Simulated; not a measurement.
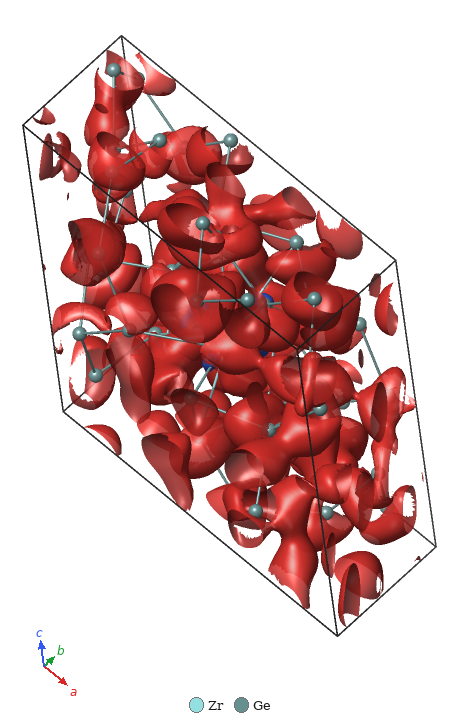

Figure. Zr on a germanium site in Ge (48-site supercell, charge −1 at the neutral defect's positions). Change of density from the neutral defect, for each electron added, positive where density is gained: red surfaces at +0.0015 and blue ones at −0.0015 1/Å³, in the supercell (defect at the centre) seen slightly off an axis (the regions close to the nuclei are left out). Cores are masked to 1.0 Å (Zr) and 0.8 Å (Ge).

Host space group P4_32_12; k mesh 2×2×2, Gaussian smearing of 0.05 eV; spin-polarised; the charge is compensated by a uniform background, with no correction for the cell's size. The whole host distorts in the relaxation (its database cell isn't a minimum at this level), so more than the defect changes. The Zr atom has relaxed 1.0 Å away from where it was put; distances are from its end position. The defect started at one place with small seeded moments; other sites and spin states weren't tried.

Level of theory: DFT PBE, scalar-relativistic, plane waves, PAW.

In a PAW calculation such maps are meaningful between the atoms, not at the nuclei.

**Where does the charge come from or go?**

The map is the change of the whole density, so it holds the host's screening as well as the carrier: under 10 % of it stands above the even share that like atoms far from the site hold, and about 30 % lies on the 14 atoms within 3.7 Å of the site, out of 48.
- Shares are sums over atomic cells sized by the Bader volumes.
- Neither charge state keeps a moment in this calculation; in the one with an odd electron count both spins share partly filled bands, which isn't shown to be the ground state.
- The charged cell has no gap at its Fermi level and the moment changes by less than the charge: the charge is exchanged largely with partly filled bands or levels, so in this small cell it isn't a clean charge state of the defect, whatever the isolated defect does.

Cost: 4 timed runs behind this (inputs of 48 atoms) took 16 s to 16 min of wall time each, on 8 threads of Arm Neoverse V2. Launch command: `dft run input.yaml --threads 8 --pin off --max-ram 16384MiB --backend cpu --events-out ev --progress --plain --runs-dir out`. The machines were shared with other jobs. The program was a development build.
